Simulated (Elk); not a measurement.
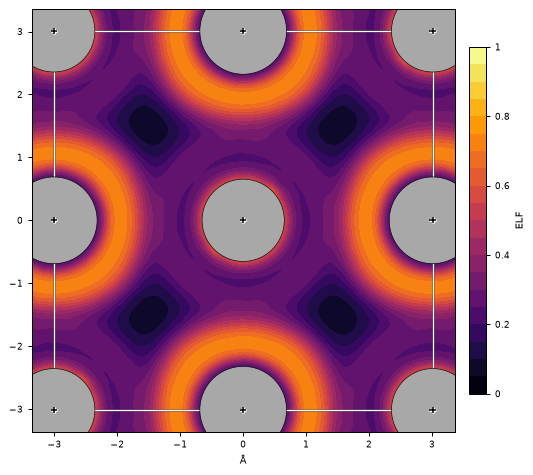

The electron localisation function on a plane through atoms (crosses mark nuclei in the plane; grey discs cover the cores).

Theory: Kohn-Sham DFT of a periodic cell, PBEsol, APW+lo converged (Elk).

Candidates:
A. Ru, a = 2.71 Å, b = 2.71 Å, c = 4.28 Å, α = 90.00°, β = 90.00°, γ = 120.00°. Space group P6₃/mmc.
B. SnSe, a = 6.02 Å, b = 6.02 Å, c = 6.02 Å, α = 90.00°, β = 90.00°, γ = 90.00°. Space group Fm-3m.
C. In, a = 3.34 Å, b = 3.34 Å, c = 5.51 Å, α = 90.00°, β = 90.00°, γ = 120.00°. Space group P6₃/mmc; a structure from a database of computed crystals, not necessarily the ambient phase.

Which system is this?

Candidate B: SnSe on the (010) plane of the conventional cell, which holds Sn and Se. Sn–Se (3.01 Å): the ELF peaks at about 0.75 in the valence shell of Se, 1.1 Å from its nucleus, and drops to about 0.25 between the two atoms.

Timing: 3 timed runs behind this (PBEsol single point; inputs of 2 atoms) took 16 to 91 s of wall time each, on 2 to 4 threads of various AMD EPYC and Intel Xeon processors. Launch command of the longest: `OMP_NUM_THREADS=2 elk`. The hosts were shared, so the times are rough.
